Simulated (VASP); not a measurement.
# Ba2LiOsO6: 7 runs along one coordinate

System: Ba2LiOsO6 (Fm-3m, 10 atoms in the cell).
Method: Kohn-Sham DFT of a periodic cell, PBE, VASP PAW PBE potentials, recommended, no spin polarisation (VASP 6.6.1).

The 7 runs differ only in the geometry, by an even scaling of the cell at fixed fractional positions. The structure derives from an entry of the Crystallography Open Database.

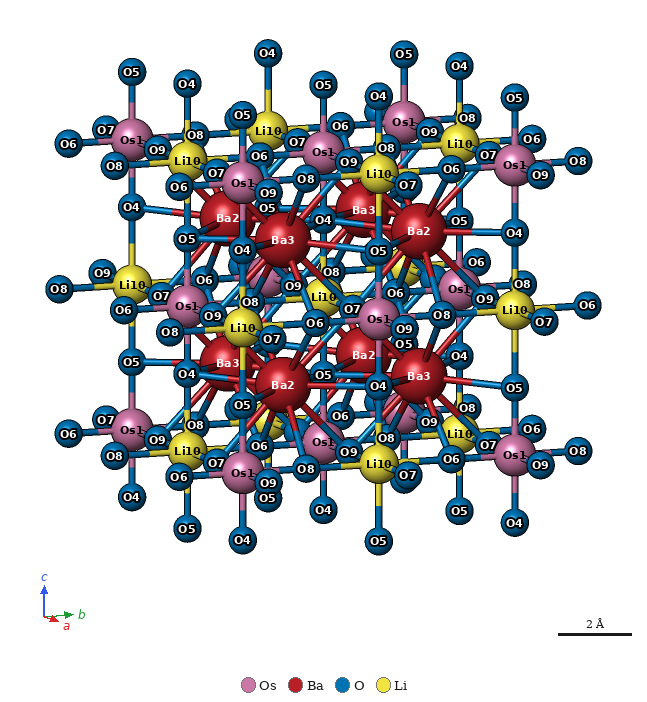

Figure 1. The structure of run 4 (ball-and-stick view of the cell 4 times as large as that of the calculation, set on its symmetry axes, seen slightly off an axis; bonded neighbours outside the cell are drawn too; atoms are numbered from 1 in the order of the input).

## INCAR of run 4
```
SYSTEM = Ba2LiOsO6
ALGO = Normal
EDIFF = 1E-7
ENCUT = 520
GGA = PE
ISIF = 2
ISMEAR = -1
LASPH = .TRUE.
LCHARG = .FALSE.
LREAL = .FALSE.
LWAVE = .FALSE.
NBANDS = 44
NELM = 100
PREC = Accurate
SIGMA = 0.05
```

## KPOINTS of run 4
```
k-points
0
G
  6 6 6
  0 0 0
```

## POSCAR of run 4
```
Ba2LiOsO6
1.0
    0.0000000000      4.0523000000      4.0523000000
    4.0523000000      0.0000000000      4.0523000000
    4.0523000000      4.0523000000      0.0000000000
Os Ba O Li
1 2 6 1
Direct
    0.0000000000      0.0000000000      0.0000000000
    0.7500000000      0.7500000000      0.7500000000
    0.2500000000      0.2500000000      0.2500000000
    0.7670000000      0.7670000000      0.2330000000
    0.2330000000      0.2330000000      0.7670000000
    0.7670000000      0.2330000000      0.7670000000
    0.2330000000      0.7670000000      0.7670000000
    0.2330000000      0.7670000000      0.2330000000
    0.7670000000      0.2330000000      0.2330000000
    0.5000000000      0.5000000000      0.5000000000
```

Command:
```bash
cat potpaw_PBE.64/Os/POTCAR potpaw_PBE.64/Ba_sv/POTCAR potpaw_PBE.64/O/POTCAR potpaw_PBE.64/Li_sv/POTCAR > POTCAR
mpirun -np 1 vasp_std > vasp.out
```

Run 6 has the same physical settings and fractional positions; its lattice vectors (Å) are:
```
   0.000000    4.105626    4.105626
   4.105626    0.000000    4.105626
   4.105626    4.105626    0.000000
```

## Results, with one run withheld

| run | volume per atom (Å³) | free energy per atom, from the lowest run given (meV) | pressure (GPa) |
| --- | --- | --- | --- |
| 1 | 12.510 | 64.29 | 17.40 |
| 2 | 12.776 | 38.70 | 13.07 |
| 3 | 13.042 | 19.94 | 9.19 |
| 4 | 13.309 | 7.28 | 5.71 |
| 5 | 13.575 | 0.09 | 2.59 |
| 6 | 13.841 | ? | ? |
| 7 | 14.107 | 0.00 | −2.72 |

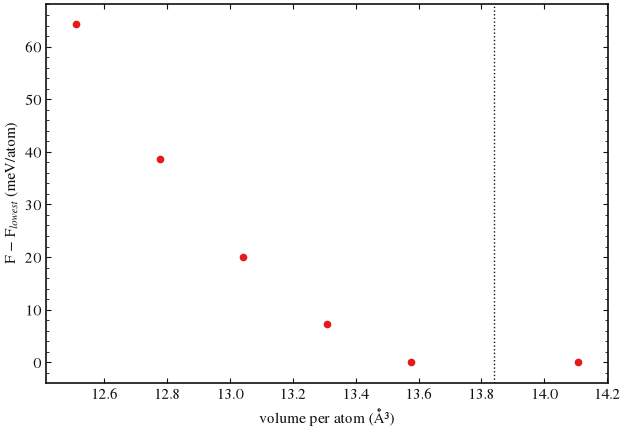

Figure 2. Free energy per atom of the runs given; the dotted line marks run 6.

Estimate the energy of run 6 from the others.

A cubic polynomial in V^(−2/3) (the Birch–Murnaghan form), fitted to the 6 runs given, misses them by at most 0.02 meV per atom. With x = V^(−2/3) − 0.17902 Å⁻², it reads F = 11.637 + 5004.8 x + 4.5897e+05 x² + 8.4982e+05 x³ (meV per atom). At run 6 it gives −2.15 meV per atom, and the run itself gives −2.16. The slope of the fit gives a pressure −dF/dV of −0.02 GPa there, and the run prints −0.21 GPa. The two needn't agree exactly: the fit is approximate, and the printed stress carries an error of its own. The fit has its minimum at 13.839 Å³ per atom, where V d²F/dV² gives 138 GPa. Cell shape and fractional positions are held, so this is the stiffness under even scaling; the relaxed bulk modulus wasn't computed.

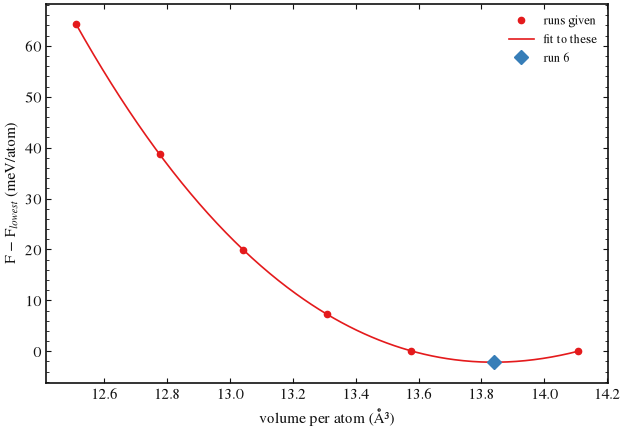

Figure 3. The fit and the withheld run.

## OSZICAR and lines of OUTCAR (run 6)
```
N       E                     dE             d eps       ncg     rms          rms(c)
DAV:   1     0.494086735553E+03    0.49409E+03   -0.34221E+04  1432   0.147E+03
DAV:   2    -0.451794121593E+02   -0.53927E+03   -0.51844E+03  1836   0.363E+02
DAV:   3    -0.831719571517E+02   -0.37993E+02   -0.37689E+02  1696   0.985E+01
DAV:   4    -0.850262913465E+02   -0.18543E+01   -0.18448E+01  2536   0.182E+01
DAV:   5    -0.850718579532E+02   -0.45567E-01   -0.45551E-01  1864   0.188E+00    0.600E+01
DAV:   6    -0.702560561174E+02    0.14816E+02   -0.14171E+02  1968   0.462E+01    0.159E+01
DAV:   7    -0.674353641848E+02    0.28207E+01   -0.24670E+01  2064   0.291E+01    0.152E+01
DAV:   8    -0.669172911894E+02    0.51807E+00   -0.20749E+00  1952   0.803E+00    0.164E+00
DAV:   9    -0.669135984356E+02    0.36928E-02   -0.21893E-01  1760   0.211E+00    0.177E+00
DAV:  10    -0.669140375650E+02   -0.43913E-03   -0.25152E-02  2024   0.863E-01    0.281E-01
DAV:  11    -0.669140858862E+02   -0.48321E-04   -0.33331E-03  2128   0.348E-01    0.145E-01
DAV:  12    -0.669142829008E+02   -0.19701E-03   -0.54727E-04  1808   0.158E-01    0.991E-02
DAV:  13    -0.669143096903E+02   -0.26789E-04   -0.59701E-05  2080   0.365E-02    0.259E-02
DAV:  14    -0.669143130694E+02   -0.33792E-05   -0.16929E-05  1776   0.306E-02    0.214E-02
DAV:  15    -0.669143104935E+02    0.25759E-05   -0.26009E-06  1836   0.121E-02    0.310E-03
DAV:  16    -0.669143103430E+02    0.15053E-06   -0.57076E-07  1744   0.372E-03    0.230E-03
DAV:  17    -0.669143103922E+02   -0.49163E-07   -0.35046E-08   936   0.151E-03
   1 F= -.66914310E+02 E0= -.66891473E+02  d E =-.456739E-01
[... from OUTCAR:]
  free energy    TOTEN  =       -66.91431039 eV
  energy without entropy =      -66.86863649  energy(sigma->0) =      -66.89147344
 E-fermi :   3.4707     XC(G=0): -10.4848     alpha+bet :-12.0434
  free  energy   TOTEN  =       -66.9143103922 eV
  energy  without entropy=      -66.8686364853  energy(sigma->0) =      -66.89147344
```

Notes: Spin–orbit coupling is left out, which matters for Os. The cell holds an odd number of electrons but the run has no spin polarisation.

Wall time of the runs with 10 atoms in the input: PBE equation of state (6 runs), 2.4 to 3.5 min each; PBE single point, 3.1 min. They ran on one MPI rank of AMD EPYC 7R13 (Zen 3). This isn't a like-for-like benchmark. The hosts were shared, so the times are rough.
